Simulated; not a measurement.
## Electronic structure of ZrO2 in real space

The calculation's input:

```
crystal:
  lattice:
    - [5.12418, 0.0, 0.0]
    - [0.0, 5.20803, 0.0]
    - [-0.8308033658, 0.0, 5.2171941839]
  atoms:
    - { symbol: Zr, position: [0.2770124027, 0.0417874522, 0.2096750153] }
    - { symbol: Zr, position: [0.7229875973, 0.5417874522, 0.2903249847] }
    - { symbol: Zr, position: [0.7229875973, 0.9582125478, 0.7903249847] }
    - { symbol: Zr, position: [0.2770124027, 0.4582125478, 0.7096750153] }
    - { symbol: O, position: [0.0740754526, 0.3430907224, 0.3353675708] }
    - { symbol: O, position: [0.9259245474, 0.8430907224, 0.1646324292] }
    - { symbol: O, position: [0.9259245474, 0.6569092776, 0.6646324292] }
    - { symbol: O, position: [0.0740754526, 0.1569092776, 0.8353675708] }
    - { symbol: O, position: [0.4468119198, 0.7585148964, 0.4809872848] }
    - { symbol: O, position: [0.5531880802, 0.2585148964, 0.0190127152] }
    - { symbol: O, position: [0.5531880802, 0.2414851036, 0.5190127152] }
    - { symbol: O, position: [0.4468119198, 0.7414851036, 0.9809872848] }
kpoints:
  mp_grid: { grid: [4, 4, 4] }
scf:
  occupations: { method: fermi_dirac, width: 0.02 }
hamiltonian:
  xc: r2scan
  pseudopotentials: { kind: paw, frozen_core: stored }
output:
  forces: true
  stress: true
  populations: true
  efg: { quadrupole_moments_barn: { Zr: -0.176, O: -0.02558 } }
  write_density: true
  write_potential: true
  elf: true
  volumetric_format: npy
```

Command:

```sh
dft run input.yaml --threads 1 --pin off --max-ram 3072MiB --backend cpu --events-out ev --progress --plain --runs-dir out
```

Below, planes, directions and counts refer to the conventional cell (a = 5.12 Å, b = 5.21 Å, c = 5.28 Å, α = 90.00°, β = 99.05°, γ = 90.00°).

Space group P2₁/c; computed pressure about 3 GPa in this cell.

Level of theory: DFT, r2SCAN, plane-wave PAW, default files, scalar-relativistic, frozen cores.

Core electrons are frozen (PAW), and the valence fields are smoothed inside the atomic spheres.

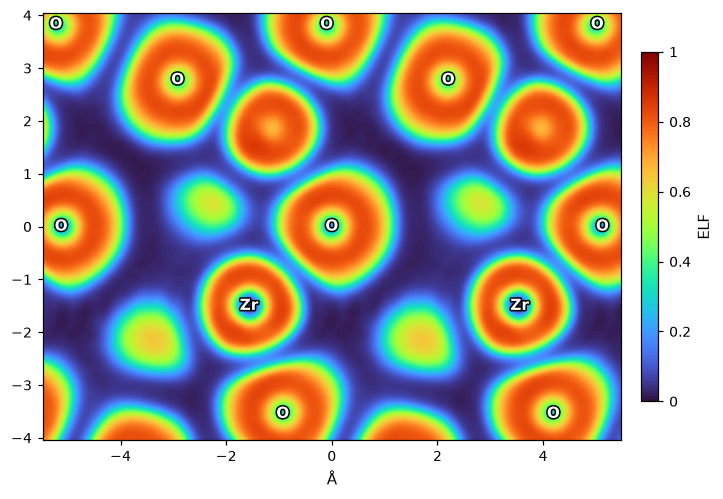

Figure 1. Electron localisation function on the (011) plane of the conventional cell.

Question: Read the bonding off the picture.

Answer: The section cuts through Zr and O sites.
Atoms just off the plane (Zr, 0.4 Å away) can leave unmarked features too.
Zr–O (2.14 Å): the ELF peaks at about 0.85 in the valence shell of O, 0.6 Å from its nucleus, and drops to about 0.20 between the two atoms (no localised pair shows between them).
The features right at Zr lie inside the PAW spheres, where the map follows smoothed inner orbitals and isn't to be read closely.

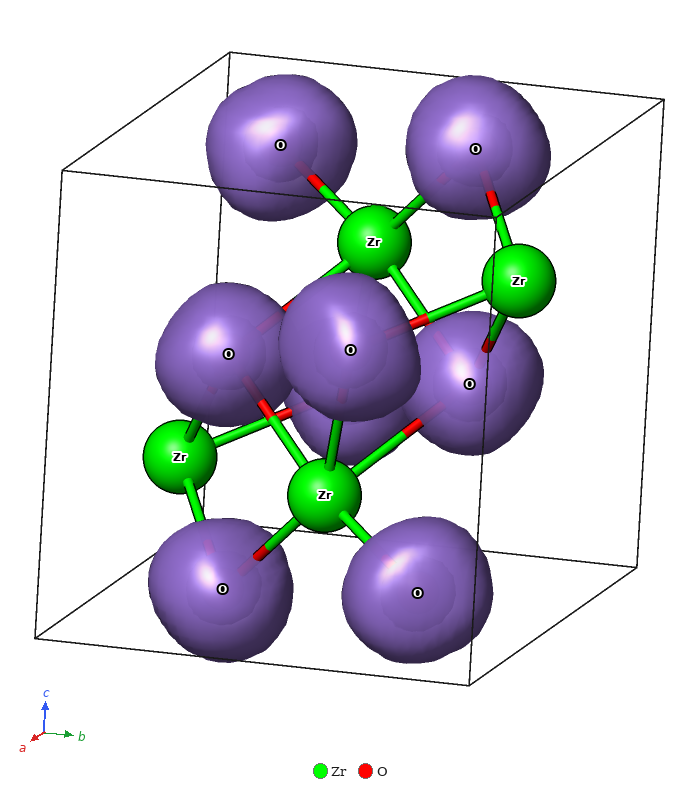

Figure 2. Isosurface of the ELF at 0.75 (purple), seen at an oblique angle. Only the valence region is drawn (cores and ρ < 0.01 e/Å³ removed). Sticks mark near contacts.

Question: What do the ELF domains correspond to?

Answer: The ELF exceeds this value in eight regions wrapped around O (the valence shell of each), counted in one cell of 12 atoms. Any copies at cell faces, edges or corners count once. Along the contacts the grid gives the following. Zr–O (2.05 Å): the ELF peaks at about 0.80 in the valence shell of O, 0.6 Å from its nucleus, and drops to about 0.25 between the two atoms (no shared electron pair shows on this line).

Question: Does the calculation give a band gap?

Answer: It is gapped, with a Kohn–Sham gap of 4.2 eV on the k-point mesh (the band edges may lie off the mesh, which would make the gap smaller).

The run behind this (12 atoms in its input) took 39 s (wall time) on one thread of Intel Xeon Platinum 8259CL (Skylake/Cascade Lake), with a peak memory of 0.83 GiB. The host was shared, and the program was a development build.
